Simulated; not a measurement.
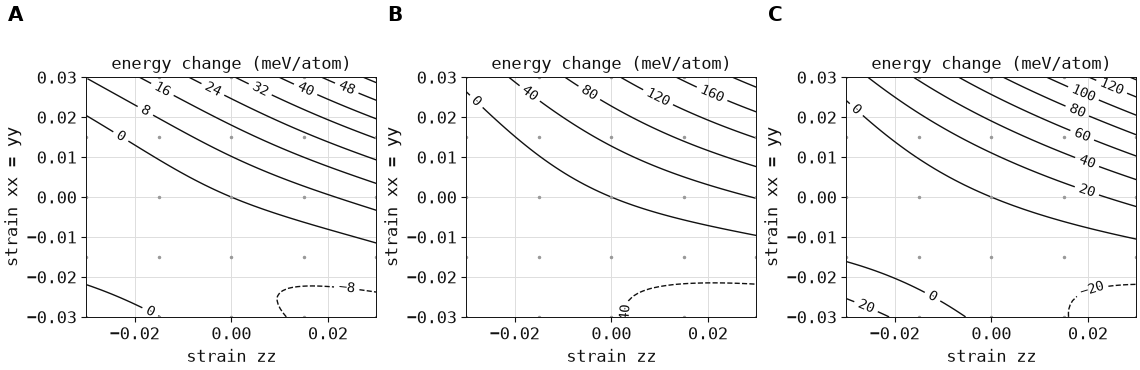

Each panel shows the map of the energy change over strain zz and strain xx = yy for one of these solids: Sn, Im-3m (No. 229), 27.2 Å³/atom; Ta, Fm-3m (No. 225), 18.8 Å³/atom; W, Fm-3m (No. 225), 16.7 Å³/atom.

How it was computed, with an electronic-structure code: biaxial strain in the xy plane and strain along z of a crystal, fractional coordinates fixed, by plane-wave density functional theory with PAW datasets, free energies less that of the undisturbed cell, pressure positive in compression. Level: PBEsol, no spin polarisation.

Question: Match the panels to the solids.

Answer: A is Sn (energy change from −10.06 meV/atom to 58.51 meV/atom); B is W (energy change from −58 meV/atom to 217 meV/atom); C is Ta (energy change from −29 meV/atom to 143 meV/atom).

For Sn, limits of the calculation: reference crystal is not relaxed.

For Ta, limits of the calculation: reference crystal is not relaxed.

For W, limits of the calculation: reference crystal is not relaxed.

Cost: 75 of the runs behind this (PBEsol single point) took 2.9 to 25 s of wall time each (median 14 s), on one thread of various Arm Neoverse and Intel Xeon processors. The hosts were shared, and the program was a development build.
